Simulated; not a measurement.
**A series of single points on ZnO**

System: ZnO (P6₃/mmc, 4 atoms in the cell).
Method: Kohn-Sham DFT of a periodic cell, PBEsol, all-electron LAPW, scalar-relativistic, no spin polarisation.

The 7 runs differ only in the geometry, by an even scaling of the cell at fixed fractional positions. The structure derives from a Materials Project entry.

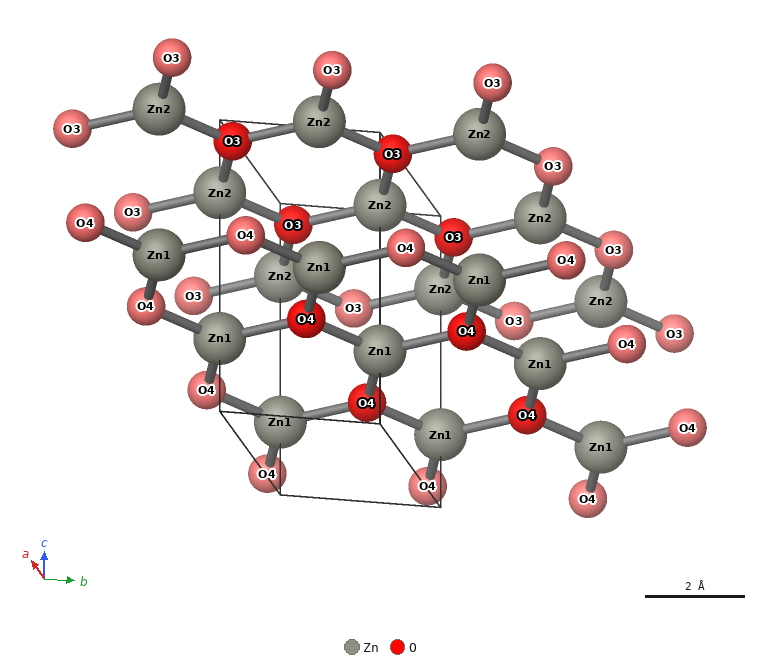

Figure 1. The structure of run 4 (ball-and-stick view of the cell of the calculation, repeated 2 × 2 × 1, seen at an oblique angle; neighbours outside the cell are drawn fainter; atoms are numbered from 1 in the order of the input). An atom can appear more than once, as a periodic image.

## Input of run 4
```yaml
crystal:
  lattice:
    - [3.2879671587, 0.0, 0.0]
    - [-1.6439835793, 2.8474630862, 0.0]
    - [0.0, 0.0, 7.13044135]
  atoms:
    - { symbol: Zn, position: [0.0, 0.0, 0.25] }
    - { symbol: Zn, position: [0.0, 0.0, 0.75] }
    - { symbol: O, position: [0.6666666667, 0.3333333333, 0.75] }
    - { symbol: O, position: [0.3333333333, 0.6666666667, 0.25] }
kpoints:
  mp_grid: { grid: [9, 9, 4] }
scf:
  occupations: { method: fermi_dirac, width: 0.05 }
hamiltonian:
  xc: pbesol
  pseudopotentials: { kind: all_electron, lapw: { basis_error: 0.002 } }
output:
  forces: true
  stress: true
  eigenvalues: true
```

Command:
```bash
dft run input.yaml --threads 2 --pin off --max-ram 6144MiB --backend cpu --events-out ev --progress --plain --runs-dir out
```

Run 5 differs from it as follows:
```diff
-    - [3.2879671587, 0.0, 0.0]
-    - [-1.6439835793, 2.8474630862, 0.0]
-    - [0.0, 0.0, 7.13044135]
+    - [3.3097424102, 0.0, 0.0]
+    - [-1.6548712051, 2.8663210072, 0.0]
+    - [0.0, 0.0, 7.1776641921]
```

## Results, with one run withheld

```tsv
run	volume per atom (Å³)	free energy per atom, from the lowest run given (meV)	pressure (GPa)	gap on the mesh (eV)
1	15.688	0.40	1.29	0.76
2	16.022	0.00	−0.86	0.77
3	16.356	3.83	−2.78	0.77
4	16.689	11.45	−4.49	0.77
5	17.023	?	?	?
6	17.357	36.42	−7.38	0.77
7	17.691	53.09	−8.59	0.77
```

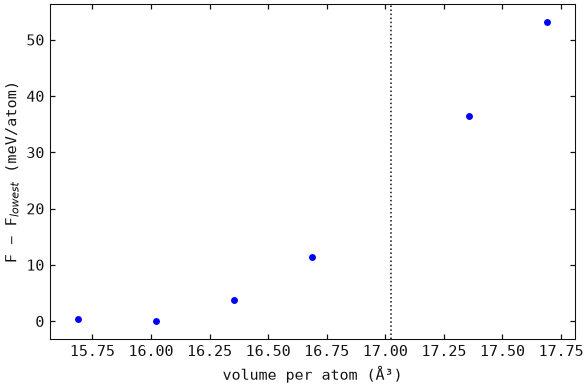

Figure 2. Free energy per atom of the runs given; the dotted line marks run 5.

What should run 5 give?

A cubic polynomial in V^(−2/3) (the Birch–Murnaghan form), fitted to the 6 runs given, misses them by at most 0.01 meV per atom. With x = V^(−2/3) − 0.15362 Å⁻², it reads F = 9.28 − 4149.2 x + 4.4198e+05 x² + 7.5861e+05 x³ (meV per atom). At run 5 it gives 22.43 meV per atom, and the run itself gives 22.42. The slope of the fit gives a pressure −dF/dV of −6.02 GPa there, and the run prints −6.02 GPa. The fit has its minimum at 15.884 Å³ per atom, where V d²F/dV² gives 102 GPa. Cell shape and fractional positions are held, so this is the stiffness under even scaling; the relaxed bulk modulus wasn't computed and can be far lower in a crystal of layers, chains or molecules like this one.

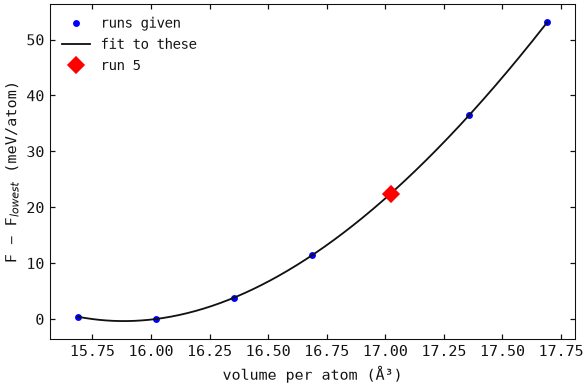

Figure 3. The fit and the withheld run.

## Output, shortened to warnings, some set-up lines, iterations and results (run 5)
```
Basis set: ecut = 425.1624495261096 eV, 1393 PW (Γ), exchange–correlation at level 2
Symmetry: 24 space group operations
k-points: 36 of 324
Initial density: superposition of atomic densities (chi_scale 0.1, normalization cell, long waves kept (reshape's long-wave potential 0.01 eV rms))
[...]
SCF iter   1: F=—  HF=-101756.767278 eV  |F-HF|=—  |Δ(HF+E_count)|=         —  Δρ=1.00e-1  dr2=9.43e0  ethr=1.68e-2  ⟨swp⟩=2.0  Hψ=7764  notcnv=0
SCF iter   2: F=—  HF=-101753.419643 eV  |F-HF|=—  |Δ(HF+E_count)|=    3.35e0  Δρ=2.46e-2  dr2=2.27e-1  ethr=4.06e-4  ⟨swp⟩=2.0  Hψ=6437  notcnv=0
SCF iter   3: F=—  HF=-101753.134032 eV  |F-HF|=—  |Δ(HF+E_count)|=   2.86e-1  Δρ=2.25e-2  dr2=5.85e-1  ethr=4.05e-4  ⟨swp⟩=3.0  Hψ=3964  notcnv=0
SCF iter   4: F=—  HF=-101753.140634 eV  |F-HF|=—  |Δ(HF+E_count)|=         —  Δρ=6.65e-3  dr2=3.49e-2  ethr=4.05e-4  ⟨swp⟩=3.0  Hψ=4008  notcnv=0
SCF iter   5: F=—  HF=-101753.003182 eV  |F-HF|=—  |Δ(HF+E_count)|=   1.37e-1  Δρ=5.51e-3  dr2=1.78e-2  ethr=6.23e-5  ⟨swp⟩=3.0  Hψ=4147  notcnv=0
SCF iter   6: F=—  HF=-101752.994438 eV  |F-HF|=—  |Δ(HF+E_count)|=   8.74e-3  Δρ=9.46e-4  dr2=1.18e-3  ethr=3.18e-5  ⟨swp⟩=2.9  Hψ=3790  notcnv=0
SCF iter   7: F=—  HF=-101752.994828 eV  |F-HF|=—  |Δ(HF+E_count)|=   3.90e-4  Δρ=2.35e-4  dr2=6.47e-5  ethr=2.10e-6  ⟨swp⟩=3.0  Hψ=3601  notcnv=0
SCF iter   8: F=—  HF=-101752.994868 eV  |F-HF|=—  |Δ(HF+E_count)|=   3.98e-5  Δρ=5.75e-5  dr2=3.65e-6  ethr=1.16e-7  ⟨swp⟩=3.0  Hψ=3799  notcnv=0
SCF iter   9: F=—  HF=-101752.994869 eV  |F-HF|=—  |Δ(HF+E_count)|=   1.11e-6  Δρ=2.24e-5  dr2=6.51e-7  ethr=6.51e-9  ⟨swp⟩=3.0  Hψ=3625  notcnv=0
SCF iter  10: F=-101752.994869 eV  HF=-101752.994869 eV  |F-HF|=3.40e-8  |Δ(HF+E_count)|=   2.01e-8  Δρ=6.77e-6  dr2=5.30e-8  ethr=1.16e-9  ⟨swp⟩=2.4  Hψ=3507  notcnv=0
SCF 1 converged in 10 iterations: F = -101752.994869 eV  dr2 = 5.30e-8
SCF converged after 10 iterations
Free energy (F): -101752.994869 eV
Harris-Foulkes:  -101752.994869 eV  (|F-HF|=3.40e-8)
Internal energy: -101752.994860 eV  (E = F + TS)
E sigma→0 (E₀):  -101752.994864 eV
Entropy (-TS):   -0.000010 eV (-0.002 meV/atom)
Fermi energy:    4.892916 eV
--- Per-component energies (eV) ---
  E_band       = -3382.204951
  E_kinetic    = 103523.707617
  E_xc         = -4272.602094
  E_electrostatic = -201004.100382  (all electrons and nuclei)
  E_smearing   = -0.000010  (= −TS)
  E_closure    = 0.000000  (closes the sum)
  E_atoms      = -101734.703437  (free atoms, spherical and without spin; not in F)
  Σ components = -101752.994869   (vs F -101752.994869, Δ=0.00e0)
  Basis errors (estimates in eV, not in F): energy 9.9e-4 per atom: plane waves 9.2e-4 (5.8e-4 summed), levels above the bands 6.0e-79, relativity 2.2e-7, radial functions 6.6e-5, core shells 3.6e-9; eigenvalues (radial functions only) 1.4e-5; not estimated: angular momenta, meshes, grids; target …
--- Forces (eV/Å), atoms counted from 1 ---
  atom   1  Zn     0.00000000    -0.00000000    -0.00000000
  atom   2  Zn     0.00000000     0.00000000     0.00000000
  atom   3  O      0.00000000    -0.00000000    -0.00000000
  atom   4  O     -0.00000000     0.00000000     0.00000000
  max |Σ_I F_I| component: 9.25e-18 eV/Å
--- Stress (GPa, compression-positive) ---
       -8.633654      -0.000000      -0.000000
       -0.000000      -8.633654       0.000000
       -0.000000       0.000000      -0.788350
  P = ⅓ Tr σ = -6.0186 GPa (-60.186 kbar)
```

Run times: 7 timed runs behind this (PBEsol single point; inputs of 4 atoms) needed 19 to 20 s of wall time each (median 20 s), on 2 threads of Arm Neoverse V2. The hosts were shared, so the times are rough. The program was a development build.
